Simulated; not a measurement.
## Electronic structure of GaCuSe$_{2}$ in real space

```
Ga Cu Se
1.0
     5.67225    0.00000    0.00000
     0.00000    5.67225    0.00000
     0.00000    0.00000   11.26065
Ga Cu Se
4 4 8
Direct
  0.00000 0.00000 0.50000
  0.50000 0.50000 0.00000
  0.50000 0.00000 0.25000
  0.00000 0.50000 0.75000
  0.00000 0.00000 0.00000
  0.50000 0.50000 0.50000
  0.00000 0.50000 0.25000
  0.50000 0.00000 0.75000
  0.24379 0.25000 0.12500
  0.74379 0.75000 0.62500
  0.75000 0.25621 0.37500
  0.25000 0.75621 0.87500
  0.25621 0.25000 0.62500
  0.75621 0.75000 0.12500
  0.25000 0.74379 0.37500
  0.75000 0.24379 0.87500
```

Space group I-42d; computed without spin polarisation.

Method: DFT PBE, scalar-relativistic, plane waves, PAW.

The density is the valence pseudo-density of a PAW calculation; it isn't the true density close to the nuclei.

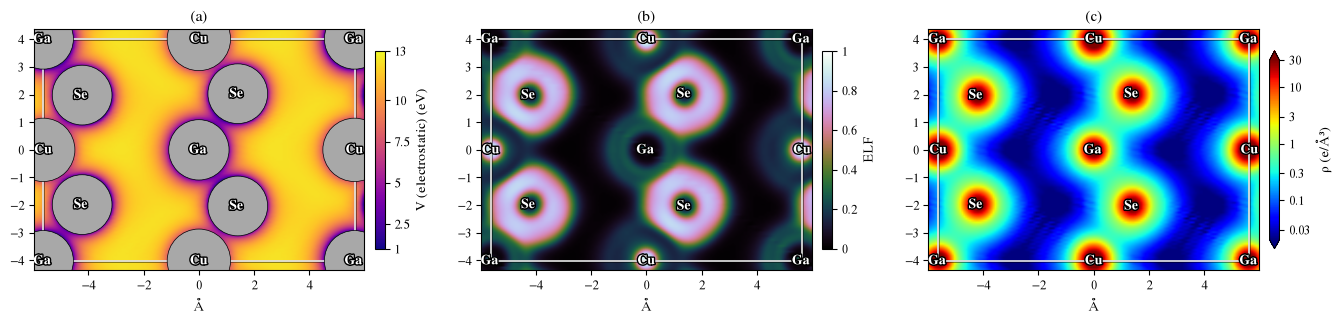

Figure 1. (a) electrostatic potential (local pseudopotential plus Hartree) felt by an electron; (b) electron localisation function; (c) valence electron density on the (11̄0) plane of the conventional cell. Grey discs cover the atomic cores in the potential map.

> What does the map show?

The section cuts through Ga, Cu and Se sites.
Cu–Se (2.43 Å): the density is about 0.46 e/Å³ at the midpoint; the ELF is about 0.50 at the midpoint.
Ga–Se (2.47 Å): ρ at the midpoint is about 0.49 e/Å³; the ELF is about 0.70 at the midpoint.
Between the atoms the lowest density in this plane is 0.006 e/Å³.
The features right at Ga and Cu lie inside the PAW spheres, where the map follows smoothed inner orbitals and isn't to be read closely.
Outside the cores the potential energy rises away from the atoms and is highest about 2.3 Å from the nearest atoms; its zero is arbitrary.

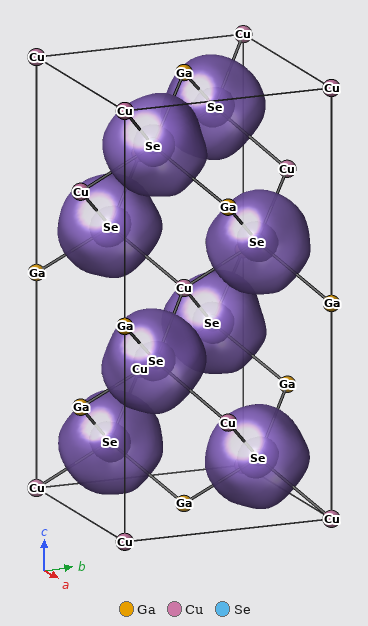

Figure 2. Isosurface of the electron localisation function at 0.6 (purple), seen slightly off an axis. Core shells and regions of very low density are left out. Sticks mark near contacts.

> Identify the bonds, lone pairs and shells in this picture.

The ELF exceeds this value in eight regions on Se in which the atom's valence shell and bonds are merged, counted in one cell of 16 atoms. Regions shared between cells count once.

> Metal or insulator at this level of theory?

It has no gap at the Fermi level in this calculation; for some compounds with open d or f shells that is a failure of the functional, or of the magnetic order tried, and not a property.

Time and hardware: the PBE cell relaxation behind this (8 atoms in its input) took 10 min (wall time) on 2 threads of AMD EPYC (Zen 3), with a peak memory of 1.3 GiB. The command was `dft run input.yaml --threads 2 --pin off --max-ram 5120MiB --backend cpu --events-out ev --progress --plain --runs-dir out`. The host was shared, so the time is rough. The program was a development build.
